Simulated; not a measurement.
## Ni3Sn: geometry relaxation (part 2 of 2)

The same run, continued: Ni3Sn (4 atoms in the cell); DFT PBE, scalar-relativistic, plane waves, PAW, no spin polarisation; cutoff 420 eV, 12×12×12 k-mesh, Fermi–Dirac smearing of 0.15 eV. The structure derives from an entry of the Crystallography Open Database. It belongs to a series of runs on one base structure; here: relaxed at 5 GPa.

Geometry of the input (Å; fractional positions):
```
0.0000  2.9728  2.9728
2.9728  0.0000  2.9728
2.9728  2.9728  0.0000
Ni 0.5000  0.5000  0.5000
Ni 0.2500  0.2500  0.2500
Ni 0.7500  0.7500  0.7500
Sn 0.0000  0.0000  0.0000
```

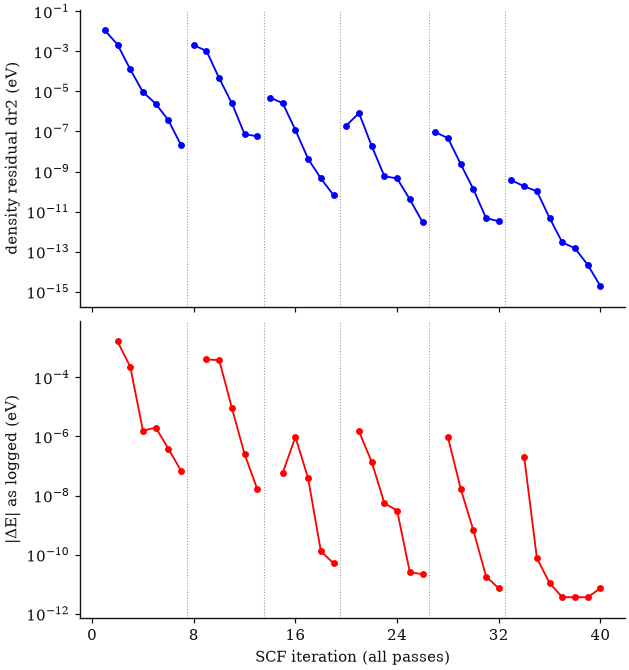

Convergence of the self-consistent field: density residual dr2 and size of the energy change against the SCF iteration. The dotted lines part the SCF passes of the relaxation: geometry steps, rejected trials and re-solves on a re-selected basis. The 6 passes take 6 to 8 iterations each, 40 in all.

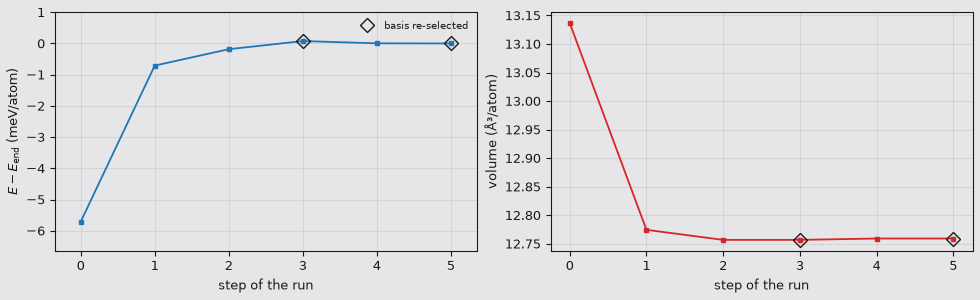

Progress of the relaxation, step by step (the first geometry is step 0 here and step 1 in the log).

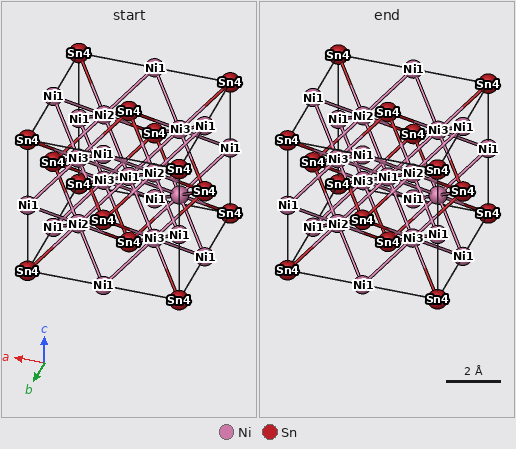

Before (left) and after (right) the relaxation, at one scale (ball-and-stick view of the cell 4 times as large as that of the calculation, set on its symmetry axes, seen at an oblique angle). The atoms keep their places relative to the cell (all moves are under 0.005 Å). Cell: a = b = c 5.946 → 5.888 Å (−1.0 %). Volume −2.9 %. Among the contacts that change: Ni1–Ni2 2.575 → 2.550 Å, Ni2–Sn4 2.575 → 2.550 Å. The space group stays Fm-3m (No. 225). Over 3 geometry steps the energy rises by 5.7 meV per atom. With the target pressure of 5 GPa, the enthalpy E + pV changes by −6.1 meV per atom. All forces vanish by symmetry, so only the cell relaxes. The pressure goes from 0.00 to 5.00 GPa. The energy change given includes the shifts at the re-selections in mid-walk, which come without any move. A last SCF at the same geometry on a re-selected plane-wave basis shifts the energy by next to nothing (0.0 meV per atom). (Atoms are counted from 1 in the order of the input.)

```
basis re-selected at this cell: Δ(F+E_penalty+E_count) = -1.789e-5 eV, ΔP = -0.001 GPa vs the last step (what re-selecting the basis moved, of the pressure what is left beyond the Pulay correction that the steps carried, after the strain that the cell walked since its last selection, with what the two solves' SCF thresholds leave and, on support functions, any second-order correction that the steps lacked; it is no measure of the basis error at this ecutwfc). This SCF's stress stands 7.42e-4 GPa from its target on what of the cell is left free (relax.cell.stress_tol is 2.00e-2 GPa) and its largest allowed force component is 1.48e-16 eV/Å (relax.f_tol is 1.00e-3 eV/Å): within both
SCF converged after 8 iterations
Free energy (F): -23543.959998 eV
Harris-Foulkes:  -23543.959998 eV  (|F-HF|=3.64e-12)
Internal energy: -23543.705042 eV  (E = F + TS)
E sigma→0 (E₀):  -23543.832520 eV
Entropy (-TS):   -0.254957 eV (-63.739 meV/atom)
Fermi energy:    17.826766 eV
--- Per-component energies (eV) ---
  E_band       = -844.420465
  E_kinetic    = 1045.013630
  E_local      = -11522.013115  (includes V_loc(G=0)·N_el)
  E_nonlocal   = 1892.101466
  E_hartree    = 5066.123242
  E_xc         = -636.753230
  E_vxc        = -424.434237  (∫ρ·V_xc dr)
  E_paw        = -9045.888888  (= ΣΔE_a)
  E_vpaw       = -1967.336281  (= ΣTr[D̂ρ^β])
  E_aug_tail   = 0.001585  (compensation charges beyond the density's cutoff)
  E_ewald      = -10342.289732
  E_smearing   = -0.254957  (= −TS)
  E_closure    = -0.000000  (closes the sum)
  Σ components = -23543.959998   (vs F -23543.959998, Δ=0.00e0)
--- Forces (eV/Å), atoms counted from 1 ---
  atom   1  Ni     0.00000000     0.00000000    -0.00000000
  atom   2  Ni    -0.00000000    -0.00000000    -0.00000000
  atom   3  Ni    -0.00000000     0.00000000     0.00000000
  atom   4  Sn    -0.00000000     0.00000000    -0.00000000
  max |Σ_I F_I| component: 1.85e-17 eV/Å
--- Stress (GPa, compression-positive) ---
        4.999258       0.000000       0.000000
        0.000000       4.999258       0.000000
       -0.000000       0.000000       4.999258
  P = ⅓ Tr σ = 4.9993 GPa (49.993 kbar)
--- Band table (eV; the first three rows and the last of 72) ---
  k-point 0: bands = ["-85.1395", "-85.1359", "-84.8981", "-45.5680", "-45.5680", "-45.5680", "-45.5582", "-45.5582", "-45.5582", "-45.3093", "-45.3093", "-45.3093", "-3.5246", "-3.5246", "-3.5246", "-3.4612", "-3.4612", "6.4491", "14.1779", "14.1779", "14.1779", "14.6822", "14.6822", "15.6145", "15.6145", "15.6145", "16.8946", "16.8946", "16.8946", "17.0925", "17.0925", "17.1600", "17.1600", "21.4047", "21.9215", "21.9215", "21.9215", "22.9780", "22.9780", "22.9780", "24.4763", "24.6794"]
  k-point 1: bands = ["-85.1394", "-85.1360", "-84.8981", "-45.5685", "-45.5679", "-45.5679", "-45.5584", "-45.5584", "-45.5576", "-45.3095", "-45.3092", "-45.3092", "-3.5246", "-3.5237", "-3.5237", "-3.4608", "-3.4608", "6.5405", "14.0646", "14.1587", "14.1587", "14.7420", "14.7420", "15.5975", "15.6007", "15.6007", "16.7755", "16.8271", "16.8271", "17.1220", "17.1220", "17.1513", "17.1513", "20.6642", "21.7107", "21.7107", "21.8861", "23.1593", "23.1593", "23.2177", "24.5867", "24.6822"]
  k-point 2: bands = ["-85.1392", "-85.1361", "-84.8982", "-45.5692", "-45.5678", "-45.5678", "-45.5588", "-45.5588", "-45.5566", "-45.3099", "-45.3090", "-45.3090", "-3.5249", "-3.5214", "-3.5214", "-3.4596", "-3.4596", "6.8114", "13.7082", "14.1265", "14.1265", "14.8865", "14.8865", "15.5150", "15.5662", "15.5662", "16.5079", "16.6839", "16.6839", "17.1204", "17.1204", "17.1649", "17.1649", "19.6013", "21.3838", "21.3838", "21.6482", "23.1491", "23.1491", "23.7294", "24.7402", "25.0466"]
  k-point 71: bands = ["-85.1374", "-85.1374", "-84.8986", "-45.5784", "-45.5700", "-45.5650", "-45.5650", "-45.5515", "-45.5514", "-45.3101", "-45.3101", "-45.3061", "-3.5215", "-3.5215", "-3.4983", "-3.4661", "-3.4478", "9.6202", "12.4940", "12.4940", "13.4079", "14.8865", "15.3387", "15.3387", "15.5223", "15.8915", "15.8915", "16.1858", "16.4565", "16.9665", "17.0358", "17.0740", "17.0740", "17.3924", "17.3924", "17.4467", "23.6092", "24.0752", "24.5410", "24.5410", "30.4558", "30.4558"]
--- Relaxed structure (4 steps of the walk, 4 accepted, 2 SCFs on fresh bases) ---
  F+E_penalty+E_count = -23543.95999845 eV   max|allowed force component| = 1.480e-16 eV/Å   (the final SCF, on the basis selected at the relaxed cell)
  cell:  # Å, volume = 51.0366 Å³
    - [1.285785867407846e-34, 2.9440865727221697, 2.9440865727221697]
    - [2.9440865727221697, 9.016414232766279e-35, 2.9440865727221697]
    - [2.9440865727221697, 2.9440865727221697, -5.075468235892092e-35]
  atoms:
    - { symbol: Ni, position: [0.5, 0.5, 0.5] }
    - { symbol: Ni, position: [0.25, 0.25, 0.25] }
    - { symbol: Ni, position: [0.7499999999999999, 0.7499999999999999, 0.7499999999999999] }
    - { symbol: Sn, position: [7.275543895346225e-36, -1.204155236012375e-35, -1.5500071777041958e-35] }
```

Trajectory as extended XYZ (Å, eV, eV/Å), 6 frames, from step=1 to step=6
```
4
Lattice="0.0000 2.9728 2.9728 2.9728 0.0000 2.9728 2.9728 2.9728 0.0000" Properties=species:S:1:pos:R:3:forces:R:3 step=1 energy=-23543.98286 pressure_GPa=-0.00
Ni    2.9728    2.9728    2.9728    0.0000   0.0000   0.0000
Ni    1.4864    1.4864    1.4864    0.0000   0.0000   0.0000
Ni    4.4593    4.4593    4.4593    0.0000   0.0000   0.0000
Sn    0.0000    0.0000    0.0000    0.0000   0.0000   0.0000
4
Lattice="0.0000 2.9453 2.9453 2.9453 0.0000 2.9453 2.9453 2.9453 0.0000" Properties=species:S:1:pos:R:3:forces:R:3 step=2 energy=-23543.96284 pressure_GPa=4.76
Ni    2.9453    2.9453    2.9453    0.0000   0.0000   0.0000
Ni    1.4726    1.4726    1.4726    0.0000   0.0000   0.0000
Ni    4.4179    4.4179    4.4179    0.0000   0.0000   0.0000
Sn    0.0000    0.0000    0.0000    0.0000   0.0000   0.0000
4
Lattice="0.0000 2.9439 2.9439 2.9439 0.0000 2.9439 2.9439 2.9439 0.0000" Properties=species:S:1:pos:R:3:forces:R:3 step=3 energy=-23543.96073 pressure_GPa=5.01
Ni    2.9439    2.9439    2.9439    0.0000   0.0000   0.0000
Ni    1.4720    1.4720    1.4720    0.0000   0.0000   0.0000
Ni    4.4159    4.4159    4.4159    0.0000   0.0000   0.0000
Sn    0.0000    0.0000    0.0000    0.0000   0.0000   0.0000
4
Lattice="0.0000 2.9439 2.9439 2.9439 0.0000 2.9439 2.9439 2.9439 0.0000" Properties=species:S:1:pos:R:3:forces:R:3 step=4 energy=-23543.95969 pressure_GPa=5.03
Ni    2.9439    2.9439    2.9439    0.0000   0.0000   0.0000
Ni    1.4720    1.4720    1.4720    0.0000   0.0000   0.0000
Ni    4.4159    4.4159    4.4159    0.0000   0.0000   0.0000
Sn    0.0000    0.0000    0.0000    0.0000   0.0000   0.0000
4
Lattice="0.0000 2.9441 2.9441 2.9441 0.0000 2.9441 2.9441 2.9441 0.0000" Properties=species:S:1:pos:R:3:forces:R:3 step=5 energy=-23543.95998 pressure_GPa=5.00
Ni    2.9441    2.9441    2.9441    0.0000   0.0000   0.0000
Ni    1.4720    1.4720    1.4720    0.0000   0.0000   0.0000
Ni    4.4161    4.4161    4.4161    0.0000   0.0000   0.0000
Sn    0.0000    0.0000    0.0000    0.0000   0.0000   0.0000
4
Lattice="0.0000 2.9441 2.9441 2.9441 0.0000 2.9441 2.9441 2.9441 0.0000" Properties=species:S:1:pos:R:3:forces:R:3 step=6 energy=-23543.96000 pressure_GPa=5.00
Ni    2.9441    2.9441    2.9441    0.0000   0.0000   0.0000
Ni    1.4720    1.4720    1.4720    0.0000   0.0000   0.0000
Ni    4.4161    4.4161    4.4161    0.0000   0.0000   0.0000
Sn    0.0000    0.0000    0.0000    0.0000   0.0000   0.0000
```

Summary

| quantity | value |
| --- | --- |
| outcome | converged |
| space group (tolerance 0.01 Å) | Fm-3m (225) |
| electrons treated | 68 |
| free energy | −23543.9600 eV |
| Fermi energy | 17.827 eV |
| gap on the k-point mesh | none (metallic) |
| pressure | 5.00 GPa |
| final volume | 51.04 Å³ |
| largest force (length of the vector) at the end | under 0.001 eV/Å |
| final cell | a = 4.164 Å, b = 4.164 Å, c = 4.164 Å, α = 60.00°, β = 60.00°, γ = 60.00° |
| hardware | 2 threads of Intel Xeon @ 2.70GHz, 189 GiB of memory available, shared host |
| wall time | 33 s (CPU time 62 s) |
| peak memory | 0.48 GiB |

Results are sensitive to the k-point mesh. The run has no spin polarisation, so a magnetic state may lie lower.
